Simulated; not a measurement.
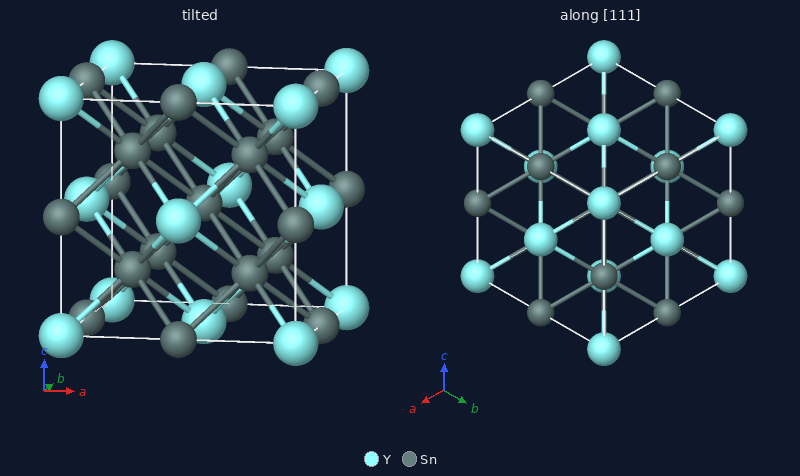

Shown here is a ball-and-stick view of the crystal, taken slightly off an axis and along [111]. The frame is the conventional unit cell; atoms at its boundary are shown with their periodic copies. Cell: a = 7.579 Å, b = 7.579 Å, c = 7.579 Å, α = 90.00°, β = 90.00°, γ = 90.00°.

What is this?

This is YSn3. The lattice is face-centred cubic and the space group Fm-3m (No. 225). Prototype: D0₃ (BiF₃ or Fe₃Al type). The cell has 16 atoms, namely 4 Y, 12 Sn. About every Y there are eight Sn in a cubic arrangement at about 3.3 Å. Sn takes two kinds of site: 4b with eight Sn in a cubic arrangement at about 3.3 Å; 8c with four Y and four Sn in a cubic arrangement (about 3.3 Å to Y, 3.3 Å to Sn). The bonds build a three-dimensional framework.

Origin of the cell: a structure listed in the Materials Project. The cell was then strained or its atoms displaced on purpose. It went into a calculation with the program.

Cost: the PBE single point behind this (4 atoms in its input) took 21 s of wall time on one thread (processor not recorded). Command: `dft run input.yaml --threads 1 --pin off --max-ram 1331MiB --backend cpu --events-out ev --progress --plain --runs-dir out`. The program was a development build.
